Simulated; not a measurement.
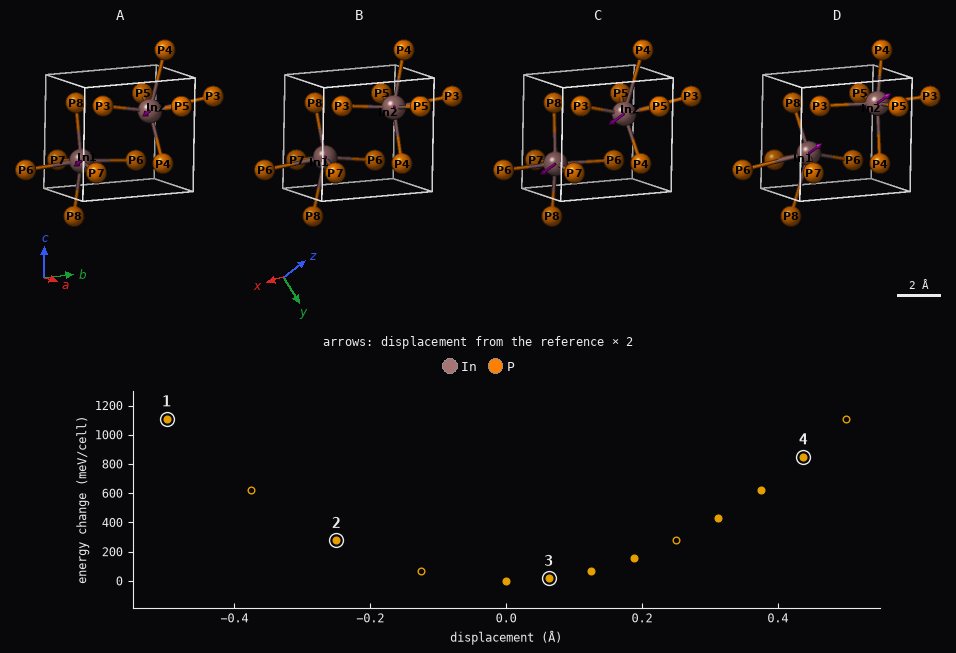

Energy scan for crystalline InP3 (R-3m), in which the whole In sublattice is shifted rigidly, along Cartesian [0 0 1], all else fixed. The frames are shuffled; the numbered points of the plot belong to them. Hollow markers are points alike by symmetry, not computed again. Style: ball-and-stick. Shown: the cell of the calculation, slightly off an axis. Purple arrows: displacements from the reference.

Theory: DFT PBEsol, scalar-relativistic, plane waves, PAW. Set-up: plane-wave cutoff 420 eV; k-point mesh 6 × 6 × 6; occupations gaussian; smearing width 0.15 eV; no spin polarisation. Energies (free energies at the smearing named) are counted from the relaxed crystal.

Which frame belongs to which numbered point?

Point 1 is frame C (the displacement −0.50 Å, 1109 meV/cell); 2 is frame A (the displacement −0.25 Å, 277 meV/cell); 3 is frame B (the displacement 0.0625 Å, 17 meV/cell); 4 is frame D (the displacement 0.4375 Å, 849 meV/cell). The lowest computed point lies at the displacement 0.00 Å (0 meV/cell). The end points stand at 1109 meV/cell (−0.50 Å) and 1109 meV/cell (0.50 Å). The curvature at zero is about 8.9 eV/Å² per cell. The well is symmetric. The distortion takes the space group from R-3m to R3m.

Time and hardware: 9 of the runs behind this (PBEsol single point; inputs of 8 atoms) took 5 to 10 s of wall time each (median 7.3 s), on 2 threads of Arm Neoverse V2. Launch command: `dft run input.yaml --threads 2 --pin off --max-ram 5120MiB --backend cpu --events-out ev --progress --plain --runs-dir out`. The hosts were shared, so the times are rough. The program was a development build.
